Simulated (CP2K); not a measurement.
Consider BAs.

```cif
data_structure
_symmetry_space_group_name_H-M 'P 1'
_symmetry_Int_Tables_number 1
_cell_length_a 4.7770
_cell_length_b 4.7770
_cell_length_c 4.7770
_cell_angle_alpha 90.000
_cell_angle_beta 90.000
_cell_angle_gamma 90.000
_cell_volume 109.01
loop_
_atom_site_label
_atom_site_type_symbol
_atom_site_fract_x
_atom_site_fract_y
_atom_site_fract_z
_atom_site_occupancy
As1 As 0.25000 0.75000 0.75000 1
As2 As 0.75000 0.25000 0.75000 1
As3 As 0.25000 0.25000 0.25000 1
As4 As 0.75000 0.75000 0.25000 1
B1 B 0.00000 0.50000 0.50000 1
B2 B 0.50000 0.00000 0.50000 1
B3 B 0.00000 0.00000 0.00000 1
B4 B 0.50000 0.50000 0.00000 1
```

Space group F-43m; computed pressure about 4 GPa in this cell.

The calculation used Kohn-Sham DFT of a periodic cell, PBE, GTH-PBE with UZH-TZVP basis (CP2K).

Predict the valence pseudo-density and electron localisation function between the atoms.

B–As (2.07 Å): ρ at the midpoint is about 0.73 e/Å³; the ELF peaks at about 0.95 between the atoms, as expected for a shared electron pair.

Metal or insulator at this level of theory?

It is gapped, with a Kohn–Sham gap of 1.2 eV on the k-point mesh (the band edges may lie off the mesh, which would make the gap smaller).

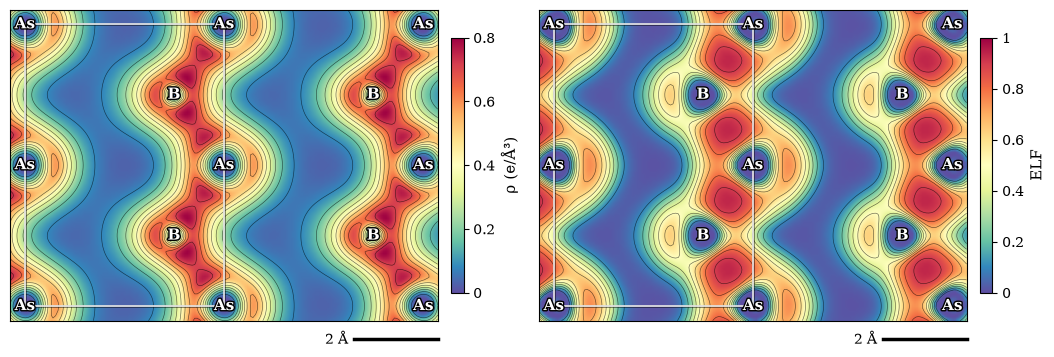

Computed valence pseudo-density and electron localisation function on the (011̄) plane of the conventional cell, in this order. 

In a pseudopotential calculation such maps are meaningful between the atoms, not at the nuclei.

Time and hardware: the PBE single point behind this (2 atoms in its input) took 35 s (wall time) on one thread of Arm Neoverse V1. The command was `OMP_NUM_THREADS=1 cp2k.psmp -i bas_scf.inp -o bas_scf.out`. The host was shared with other jobs, which can slow a run.
